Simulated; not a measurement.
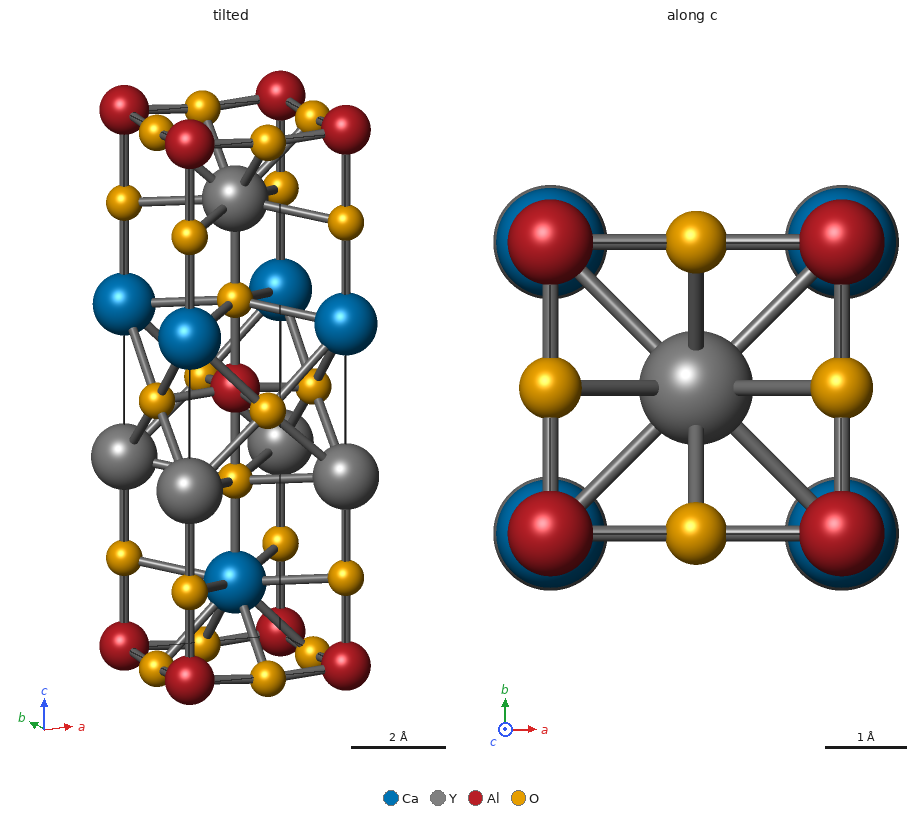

View slightly off an axis and along the c axis, drawn as a ball-and-stick model. The edges of the conventional unit cell are marked.

CaYAlO4, space group I4mm (No. 107), a = 3.639 Å, b = 3.639 Å, c = 11.801 Å, α = 90.00°, β = 90.00°, γ = 90.00°. Provenance: a structure listed in the Materials Project. Earlier steps of the study may have refined or changed the cell and positions. It went into a calculation with the program.

This one geometry was computed with an electronic-structure code (DFT, plane waves, PAW) at six levels of theory: LDA, dielectric-dependent PBE0 (fraction 1/eps_inf of PBE), PBE0, HSE06, PBE and LC-wPBE. It was relaxed beforehand with r2SCAN.

Which level gives the highest pressure at this volume, and what does that say about its equilibrium volume?

Answer. Highest: PBE (4.3 GPa), which points to the largest equilibrium volume. Lowest, with the smallest volume: LDA (-7.0 GPa). Levels within 0.5 GPa of each other can't be told apart.

How does the band gap change with the level of theory?

Answer. LDA: a gap of 3.44 eV, indirect; PBE: a gap of 3.58 eV, indirect; HSE06: a gap of 5.14 eV, indirect; dielectric-dependent PBE0 (fraction 1/eps_inf of PBE): a gap of 5.82 eV, indirect; PBE0: a gap of 5.89 eV, indirect; LC-wPBE: a gap of 10.59 eV, indirect.

Collect the results in a table.

Answer.
| level | cutoff (eV) | k-mesh of the run's cell | gap (eV) | pressure (GPa) |
| --- | --- | --- | --- | --- |
| LDA | 420 | 10×10×10 | 3.44 | -7.0 |
| dielectric-dependent PBE0 (fraction 1/eps_inf of PBE) | 420 | 6×6×6 | 5.82 | -0.6 |
| PBE0 | 420 | 6×6×6 | 5.89 | -0.7 |
| HSE06 | 420 | 6×6×6 | 5.14 | -0.7 |
| PBE | 420 | 10×10×10 | 3.58 | 4.3 |
| LC-wPBE | 420 | 6×6×6 | 10.59 | -0.8 |

Gaps are taken on the k-mesh, the band path or extra points of each run.

Cost: 6 timed runs behind this (inputs of 7 atoms) took 11 s to 4 min of wall time each (median 76 s), on 2 threads of AMD EPYC 7R13 (Zen 3), plus one NVIDIA H100 GPU for 4 of the runs. Of these: LDA single point, 11 s on 2 threads; PBE band structure, 16 s on 2 threads; LC-wPBE single point, 72 s on one NVIDIA H100 GPU, with 2 threads; HSE06 single point, 81 s on one NVIDIA H100 GPU, with 2 threads; PBE0 single point, 83 s on one NVIDIA H100 GPU, with 2 threads. This isn't a like-for-like benchmark. The hosts were shared with other jobs. The program was a development build.
